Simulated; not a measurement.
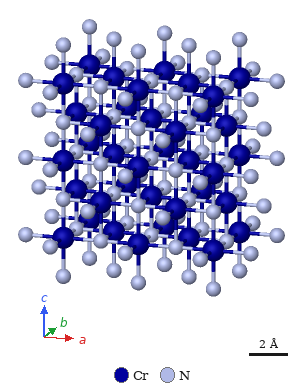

Solid CrN (set up in Fm-3m) (coarse preliminary run), before the relaxation. Style: ball-and-stick. Shown: the conventional cell (4 times the calculation's cell), repeated 2 × 1 × 2 with one cell outlined, slightly off an axis. Lengths and directions refer to the drawn axes.

Theory: DFT PBE, scalar-relativistic, plane waves, PAW.

Input file:
```yaml
crystal:
  lattice:
    - [0.0, 2.09542751, 2.09542751]
    - [2.09542751, 0.0, 2.09542751]
    - [2.09542751, 2.09542751, 0.0]
  atoms:
    - { symbol: Cr, position: [0.0, 0.0, 0.0], spin: 3.0 }
    - { symbol: "N", position: [0.5, 0.5, 0.5] }
basis:
  ecutwfc: 420
kpoints:
  mp_grid: { grid: [8, 8, 8] }
hamiltonian:
  xc: pbe
scf:
  occupations: { method: gaussian, width: 0.1 }
  lower_state_search: "off"
output:
  forces: true
  stress: true
  eigenvalues: true
  populations: true
magnetization:
  spin_polarized: true
relax:
  adjacent_minimum: "off"
  f_tol: 0.04
  max_steps: 70
  cell: { stress_tol: 0.4 }
```

Command:
```bash
dft run input.yaml --threads 1 --pin off --max-ram 2048MiB --backend cpu --events-out ev --progress --plain --runs-dir out
```

### Predict the outcome.

The atoms keep their places relative to the cell (all moves are under 0.005 Å). Cell: a = b = c 4.191 → 4.148 Å (−1.0 %). Volume −3.1 %. Among the contacts that change: Cr1–N2 2.095 → 2.074 Å. The space group stays Fm-3m (No. 225). The energy falls by 11.1 meV per cell of the calculation in 2 accepted moves (3 points after the start). All forces vanish by symmetry, so only the cell relaxes. The pressure goes from −6.26 to 0.24 GPa. At 1 point the geometry stayed and the basis and grid were re-selected for the new cell (energy shift of 1.9 meV per cell of the calculation at most each time). The run took 9.3 s on 1 thread of Intel(R) Xeon(R) Platinum 8259CL CPU @ 2.50GHz (Skylake/Cascade Lake), with other jobs on the host, peak memory 0.4 GiB.

After the run, drawn alike:

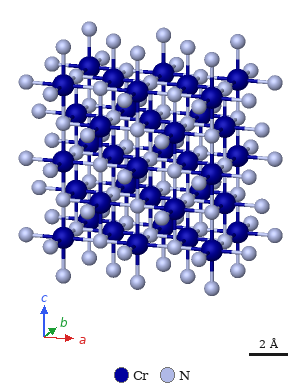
